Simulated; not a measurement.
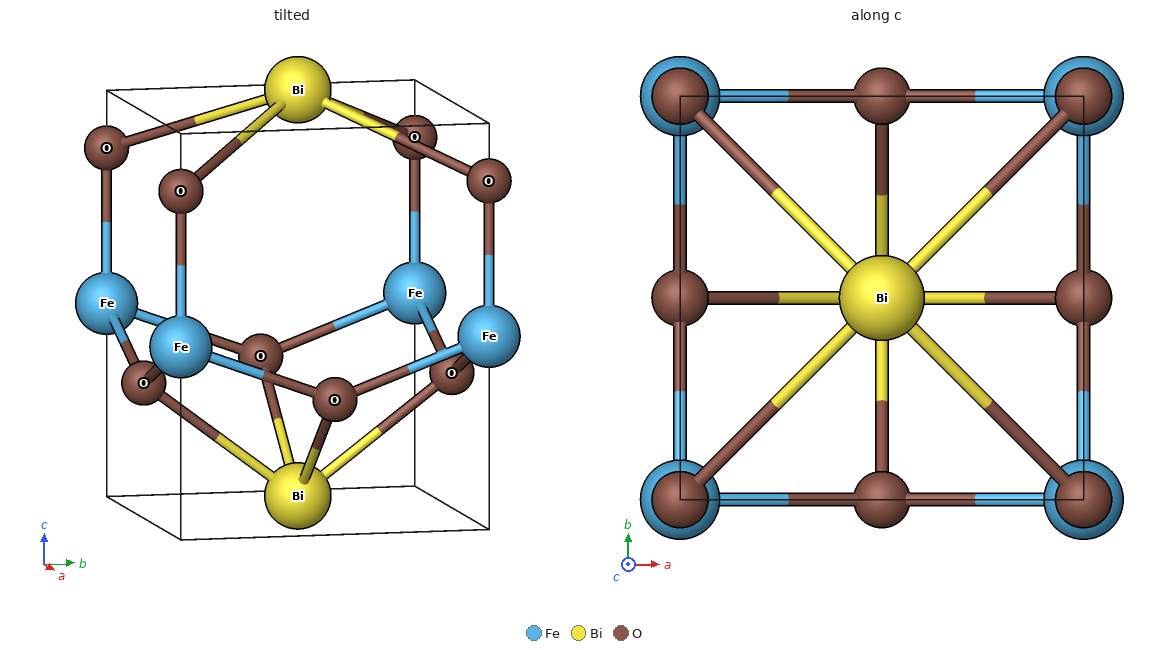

We look at a ball-and-stick model of the crystal slightly off an axis and along the c axis. One conventional unit cell is framed, with atoms on its boundary repeated. Cell: a = 3.71 Å, b = 3.71 Å, c = 4.80 Å, α = 90.00°, β = 90.00°, γ = 90.00°.

Provenance: a structure listed in the Materials Project. Earlier steps of the study may have refined or changed the cell and positions. It was run through an electronic-structure code as a DFT input.

Question: What can be read from this drawing?

Answer: Composition: FeBiO₃. The symmetry is that of P4mm (No. 99), on a primitive tetragonal lattice. With Z = 1, the cell contains 1 Fe, 1 Bi, 3 O. Numbers of contacts at bonding distance: Fe 5, Bi 8 and O 4 to 5 (mean 4.3).

Level of theory and settings: unnamed code, DFT PBE+D3(BJ), scalar-relativistic, plane waves, PAW, cutoff 420 eV, k-points about 0.22 Å⁻¹ apart, Gaussian smearing of 0.02 eV, collinear spins.

Question: Which atoms carry magnetic moments in this run, and how do they order?

Answer: The state reached is antiferromagnetic. Sizes: Fe 3.4 μB; net moment 0.0 μB in the run's cell of 10 atoms.

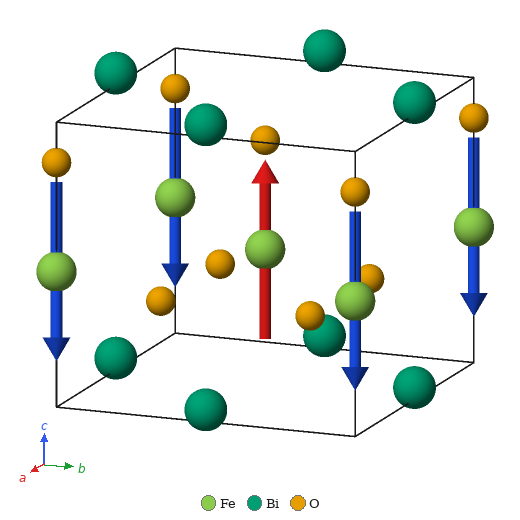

Site moments above 0.25 μB as arrows, small induced ones on non-metal atoms left out (red along the largest or up, blue against, purple across). The run's cell of 10 atoms is drawn, so axes and origin can differ from the first picture.

Question: Metal, semiconductor or insulator?

Answer: A semiconductor at this level, with a gap of 0.61 eV, direct.

Question: List the Bader charges.

Answer: Fe +1.63 e; Bi +1.86 e; O -1.16 e.

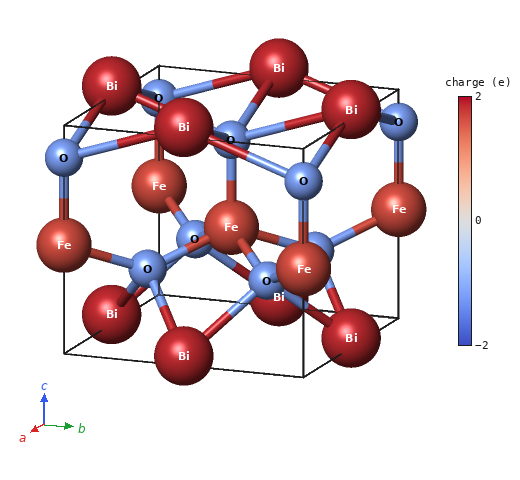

The atoms coloured by those charges. The run's cell of 10 atoms is drawn, so axes and origin can differ from the first picture.

Question: Does this geometry sit at a stationary point of the energy?

Answer: Yes. All forces vanish to within 0.01 eV/Å. The pressure is 0.0 GPa, close to zero.

The run behind this (10 atoms in its input, 2 SCF iterations) took 4.6 min of wall time on 2 threads of Arm Neoverse V2, with a peak memory of 1.3 GiB. Launch command: `dft run input.yaml --threads 2 --pin off --max-ram 5120MiB --backend cpu --events-out ev --progress --plain --runs-dir out`. The host was shared with other jobs. The program was a development build.
